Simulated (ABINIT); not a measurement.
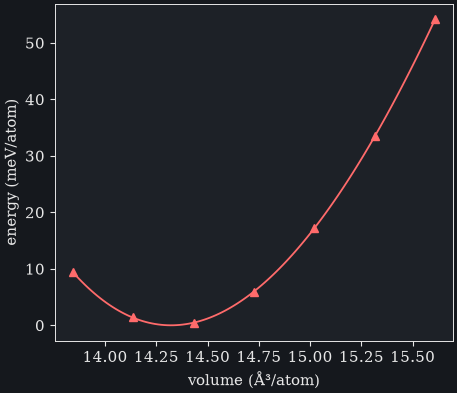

Plotted: energy against volume for BaZrO₃, space group Pm-3m (No. 221).

The given structure:
```xyz
5
Lattice="4.1913 0.0000 0.0000 0.0000 4.1913 0.0000 0.0000 0.0000 4.1913" Properties=species:S:1:pos:R:3 pbc="T T T"
Ba    0.0000    0.0000    0.0000
Zr    2.0957    2.0957    2.0957
O     2.0957    2.0957    0.0000
O     2.0957    0.0000    2.0957
O     0.0000    2.0957    2.0957
```

Calculation (ABINIT 10.8.3): plane-wave DFT, no spin polarisation; energies at scaled volumes of the given cell, shape and fractions fixed, counted from the fit's minimum, third-order Birch-Murnaghan fit. Level: LDA.

| setting | value |
| --- | --- |
| k mesh | 6×6×6 |
| occupations | Fermi–Dirac |
| smearing width | 0.05 eV |
| potentials | JTH PAW LDA v2.0 |
| wave cutoff | 625.9 eV |
| program settings | ecut fine grid 1224.51 eV |

Tabulate the plotted points.

```tsv
volume (Å³/atom)	energy (meV/atom)
13.84	9.38
14.14	1.41
14.43	0.47
14.73	5.86
15.02	17.29
15.32	33.48
15.61	54.18
```

Limits of the calculation: jth ba apart from other sets; pressures at fixed basis lie under the slope of the energies.

The LDA equation of state behind this (5 atoms in its input) took 2 min on one thread of AMD EPYC 9R45 (Zen 5). Launch command: `abinit run.abi > log 2>&1`. The host was shared with other jobs, which can slow a run.
